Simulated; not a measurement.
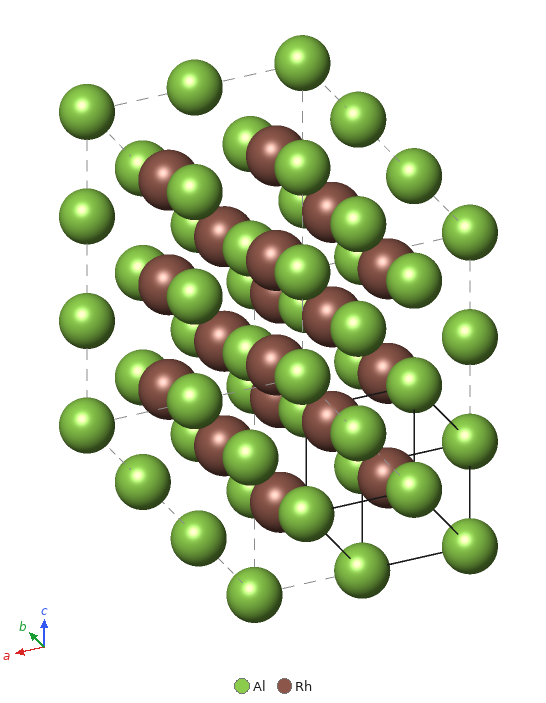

Spheres-only drawing of the structure, looking from a general direction. A block of 2×3×3 cells is shown, with one unit cell in solid outline.

AlRh, a = 3.03 Å, b = 3.30 Å, c = 3.03 Å, α = 90.00°, β = 89.80°, γ = 90.00°.

Run with DFT PBE, scalar-relativistic, plane waves, PAW and these settings: 420 eV cutoff, a 12×12×12 mesh of k-points, Gaussian smearing of 0.1 eV, no spin polarisation.

### Metal or not?

A metal: bands cross the Fermi level.

### Would the cell expand or shrink if it could?

The computed pressure is -16.9 GPa (stretched: it would shrink). The stress isn't hydrostatic: its largest component is 20.3 GPa in size.

It goes back to a structure listed in the Materials Project. The cell was then strained or its atoms displaced on purpose. It went into a calculation with the program.

At this level of theory the cell isn't at rest (stretched, at -17 GPa), so its distances can differ from those at equilibrium, the more so the softer the solid.

The PBE single point behind this (2 atoms in its input) took 5.8 s of wall time on one thread (processor not recorded). The program was a development build.
